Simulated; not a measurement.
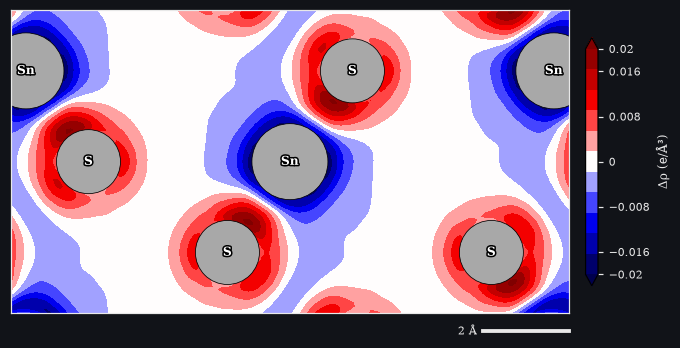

SnS2. Difference of the valence pseudo-densities of two functionals at the same geometry, on the (110) plane of the calculation cell: r2SCAN less PBEsol.

Both computed with an electronic-structure code (plane waves, PAW), on the same k-point mesh. Grey discs cover the atomic cores.

```cif
data_structure
_symmetry_space_group_name_H-M 'P 1'
_symmetry_Int_Tables_number 1
_cell_length_a 3.6758
_cell_length_b 3.6758
_cell_length_c 12.3389
_cell_angle_alpha 90.000
_cell_angle_beta 90.000
_cell_angle_gamma 120.000
_cell_volume 144.39
loop_
_atom_site_label
_atom_site_type_symbol
_atom_site_fract_x
_atom_site_fract_y
_atom_site_fract_z
_atom_site_occupancy
Sn1 Sn 0.33333 0.66667 0.62501 1
Sn2 Sn 0.66667 0.33333 0.12501 1
S1 S 0.66667 0.33333 0.74340 1
S2 S 0.33333 0.66667 0.24340 1
S3 S 0.00000 0.00000 0.00659 1
S4 S 0.00000 0.00000 0.50659 1
```

**What does the difference map show?**

Against PBEsol, r2SCAN gives less density around Sn (−0.012 e/Å³ on average at 1.0 Å from the nucleus), more density around S (+0.011 e/Å³ on average at 0.9 Å from the nucleus) and a change of +0.007 e/Å³ at the midpoint of Sn–S.

Wall times with 6 atoms in the input: PBEsol single point, 34 s; r2SCAN single point, 53 s. They ran on one thread of Intel Xeon at 2.7 GHz. Each time covers all that its run computed. The hosts were shared, so the times are rough. The program was a development build.
